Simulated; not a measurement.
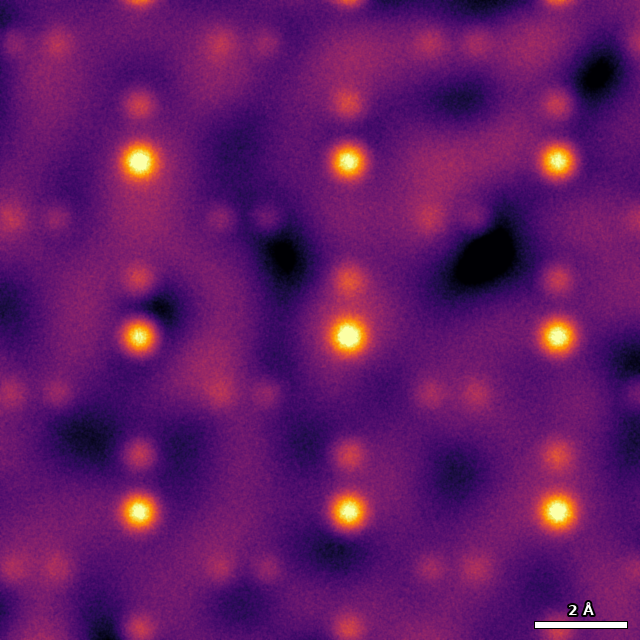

Z-contrast image of SrLi2GeS4 (I-42m, No. 121). The image is simulated as a sum over atoms of Z^1.6, blurred by a 0.58 Å probe (no channelling). The display is stretched by a gamma of 0.65; percentages refer to the linear signal. Shot noise and the speckle of an amorphous layer were added. Atomic positions: coordinates from a relaxation with the program, DFT, PAW plane waves, r2scan.

```cif
data_structure
_symmetry_space_group_name_H-M 'I-42m'
_symmetry_Int_Tables_number 121
_cell_length_a 6.5664
_cell_length_b 6.5664
_cell_length_c 7.7799
_cell_angle_alpha 90.000
_cell_angle_beta 90.000
_cell_angle_gamma 90.000
_cell_volume 335.45
loop_
_atom_site_label
_atom_site_type_symbol
_atom_site_symmetry_multiplicity
_atom_site_Wyckoff_symbol
_atom_site_fract_x
_atom_site_fract_y
_atom_site_fract_z
_atom_site_occupancy
Ge1 Ge 2 b 0.00000 0.00000 0.50000 1
S1 S 8 i 0.19570 0.80430 0.33726 1
Sr1 Sr 2 a 0.00000 0.00000 0.00000 1
Li1 Li 4 d 0.50000 0.00000 0.75000 1
```

Q: Which beam direction gives this image, [110], [111], [100] or [101]? (Directions equivalent by symmetry count as one.)

A: [110]. The projected cells are 3.89 × 4.64 Å, 90° for [110]; 5.52 × 5.52 Å, 115° for [111]; 5.09 × 5.09 Å, 100° for [100]; 3.28 × 5.02 Å, 90° for [101], and the image repeats as the [110] one does.

The run behind this (8 atoms in its input) took 93 s (wall time) on 2 threads of Arm Neoverse V1, with a peak memory of 0.89 GiB. The command was `dft run input.yaml --threads 2 --pin off --max-ram 3584MiB --backend cpu --events-out ev --progress --plain --runs-dir out`. The host was shared with other jobs. The program was a development build.
